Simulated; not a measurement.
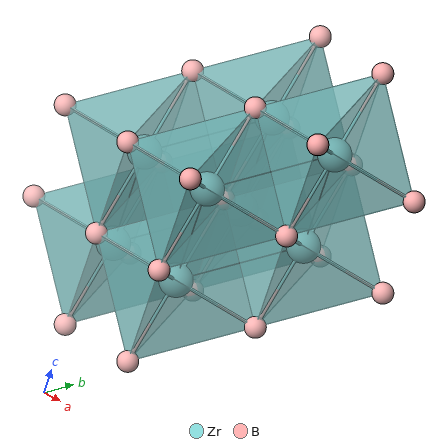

System: ZrB, space group Fm-3m (No. 225). The picture shows the cell.

Structure:
```
CELL_PARAMETERS angstrom
0.00000 2.32500 2.32500
2.32500 0.00000 2.32500
2.32500 2.32500 0.00000
ATOMIC_POSITIONS crystal
Zr 0.00000 0.00000 0.00000
B 0.50000 0.50000 0.50000
```

Method: all atoms of one element of a crystal moved along a line, all else fixed, by plane-wave density functional theory with PAW datasets, free energies less that of the undisturbed cell; scalar-relativistic. Level: PBEsol, no spin polarisation.

wave cutoff 420 eV; k mesh 18×18×18; occupations Gaussian; smearing width 0.15 eV; k shift (0, 0, 0) (mesh steps); start as given; moved element Zr; direction (0, −0.7071, −0.7071) (Cartesian unit vector).

The points at displacement −0.375, −0.125, 0.25 and 0.5 follow from computed ones by symmetry.

What does the calculation give for the energy change against displacement? The displacement takes the values −0.5000, −0.3750, −0.2500, −0.1250, 0.0000, 0.0625, 0.1250, 0.1875, 0.2500, 0.3125, 0.3750, 0.4375, 0.5000 Å.

The energy rises on both sides of the starting structure, which is therefore the lowest of these points. The energy change is 1.39 eV/cell at displacement −0.5000 Å and 1.39 eV/cell at 0.5000 Å; the lowest computed point is at displacement 0.0000 Å (0.00 eV/cell), in a single well. The harmonic force constant k (E = k x²/2 near the start) is 10.2 eV/Å².

```json
{"displacement (Å)": "-0.5000", "energy change (eV/cell)": "1.39"}
{"displacement (Å)": "-0.3750", "energy change (eV/cell)": "0.77"}
{"displacement (Å)": "-0.2500", "energy change (eV/cell)": "0.33"}
{"displacement (Å)": "-0.1250", "energy change (eV/cell)": "0.08"}
{"displacement (Å)": "0.0000", "energy change (eV/cell)": "0.00"}
{"displacement (Å)": "0.0625", "energy change (eV/cell)": "0.02"}
{"displacement (Å)": "0.1250", "energy change (eV/cell)": "0.08"}
{"displacement (Å)": "0.1875", "energy change (eV/cell)": "0.18"}
{"displacement (Å)": "0.2500", "energy change (eV/cell)": "0.33"}
{"displacement (Å)": "0.3125", "energy change (eV/cell)": "0.53"}
{"displacement (Å)": "0.3750", "energy change (eV/cell)": "0.77"}
{"displacement (Å)": "0.4375", "energy change (eV/cell)": "1.06"}
{"displacement (Å)": "0.5000", "energy change (eV/cell)": "1.39"}
```

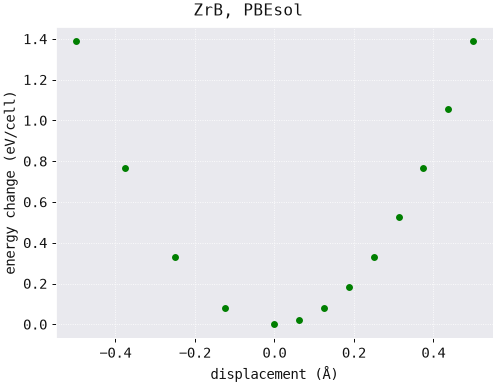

Note: reference crystal is not relaxed.

Timing: 9 of the runs behind this (PBEsol single point; inputs of 2 atoms) took 4 to 38 s of wall time each (median 26 s), on one thread of Arm Neoverse V1 or Arm Neoverse V2. Launch command: `dft run input.yaml --threads 1 --pin off --max-ram 2560MiB --backend cpu --events-out ev --progress --plain --runs-dir out`. The hosts were shared with other jobs. The program was a development build.
